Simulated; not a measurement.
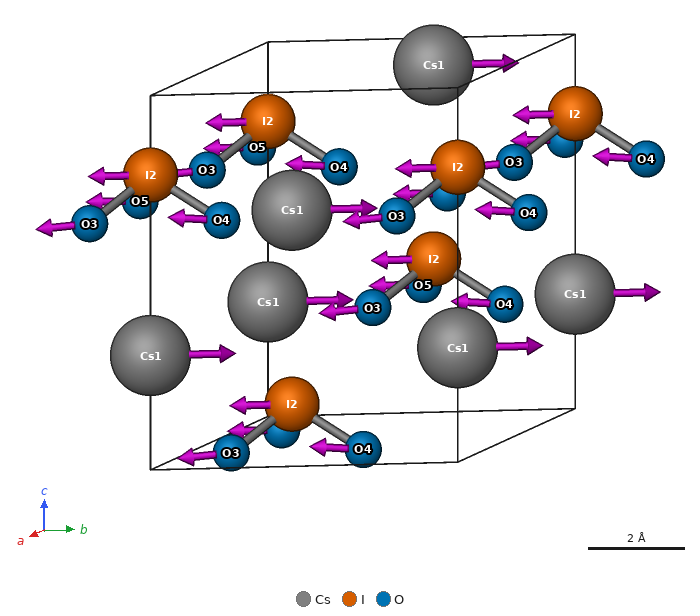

Lattice vibrations of a crystal of CsIO3, space group R3m (No. 160), at the zone centre. The optical levels lie at 79, 80 (×2), 133, 160 (×2), 284 (×2), 321, 696 (×2), 726 cm⁻¹. One mode is drawn. The purple arrows give the relative displacements of the atoms. A ball-and-stick model of the conventional cell (3 times the calculation's cell), seen slightly off an axis. Lengths and directions refer to the drawn axes. Only the shorter bonds are drawn.

Computed with DFT PBEsol, scalar-relativistic, plane waves, PAW. Settings: plane-wave cutoff 420 eV; k-point mesh 6 × 6 × 6; occupations fixed; no spin polarisation.

Frequencies are those without the non-analytic (LO–TO) term.

Q: To which level does it belong?

A: The level at 80 cm⁻¹. This is the E mode (doubly degenerate; one member of the set is drawn), optical level 2 of 8, counted from below, infrared- and Raman-active by symmetry. All motion is along b; the kinetic energy is shared as Cs 57 %, I 32 %, O 11 %. Its infrared intensity is 1.2 (D/Å)²/amu for the set.

The PBEsol phonon run behind this took 3.1 min of wall time on 2 threads (processor not recorded). The program was a development build.
